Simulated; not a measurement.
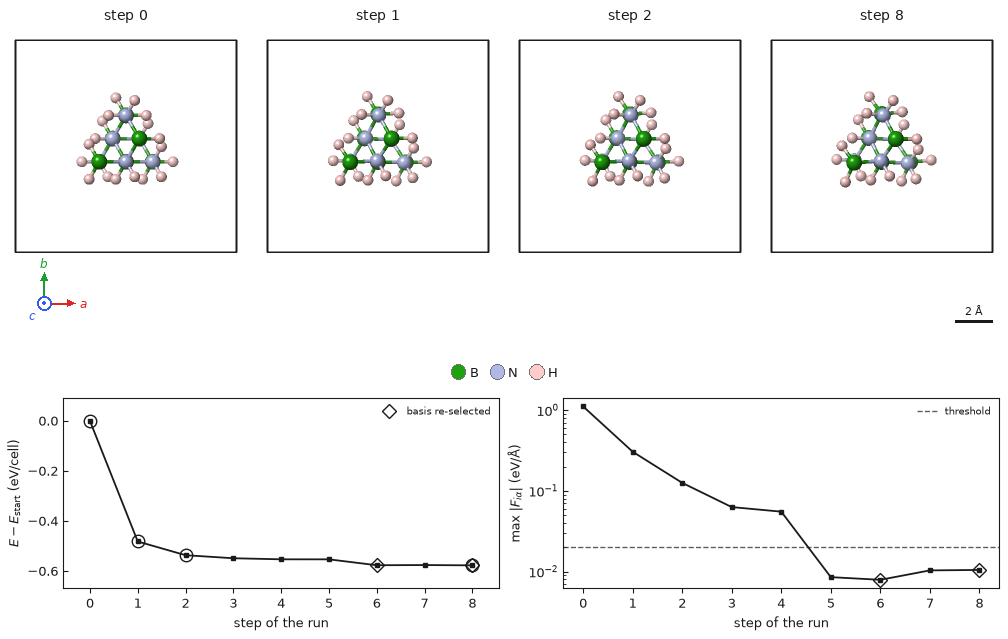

Frames of a relaxation of a wire of composition BH₃N, marked on the history of the run. The picture is a ball-and-stick view of the cell of the calculation, with the vacuum cut short, seen along the c axis.

Case: wire along [1 1 1], 12 atoms a period, capped with H.

These are results of DFT PBE, scalar-relativistic, plane waves, PAW, not measurements. (plane-wave cutoff 420 eV; k-point mesh 1 × 1 × 6; occupations gaussian; smearing width 0.05 eV; no spin polarisation; cell relaxed at fixed a, b, alpha, beta, gamma; force threshold 0.02 eV/Å; at most 45 steps)

What happens along the run?

The largest moves relative to the structure's centre, 0.20 Å, are those of H atoms. Largest moves by element: H 0.20 Å, N 0.09 Å, B 0.08 Å. Along the periodic axis the drawn cell goes c 6.278 → 6.443 Å (+2.6 %). Some distances before and after: B–N 1.570 → 1.603 Å, B–H 1.190 → 1.220 Å, B–N 1.570 → 1.581 Å, H–N 1.020 → 1.027 Å. Among the angles between lasting bonds that change: B–N–B 109.5° → 115.4°, B–N–B 109.5° → 114.3°, H–N–H 109.5° → 105.2°. The energy falls by 0.577 eV per cell of the calculation in 6 accepted moves (8 points after the start). The largest force component goes from 1.1 to 0.01 eV/Å. The SCF was repeated twice at an unchanged geometry on a basis and grid sized afresh for the cell, which shifted the energy by 23.5 meV per cell of the calculation at most. Energy changes below include the shifts from bases selected anew. From step 0 to 1: H atoms move most (0.14 Å), energy −0.482 eV per cell of the calculation. From step 1 to 2: H atoms move most (0.05 Å), energy −54.8 meV per cell of the calculation. From step 2 to 8: H atoms move most (0.08 Å), energy −40.5 meV per cell of the calculation.

```tsv
step	E − E(0), meV/atom	largest force component, eV/Å	note
0	0.00	1.1135	
1	-16.06	0.3059	
2	-17.89	0.1258	
3	-18.30	0.0630	
4	-18.44	0.0553	
5	-18.44	0.0085	
6	-19.23	0.0079	same geometry, new basis
7	-19.20	0.0104	
8	-19.24	0.0105	same geometry, new basis
```

A run of the PBE cell relaxation behind this (30 atoms in its input) took 2.5 min of wall time on 4 threads of Arm Neoverse V1, with a peak memory of 1.7 GiB. The command was `dft run input.yaml --threads 4 --pin off --max-ram 11264MiB --backend cpu --events-out ev --progress --plain --runs-dir out`. The host was shared, and the program was a development build.
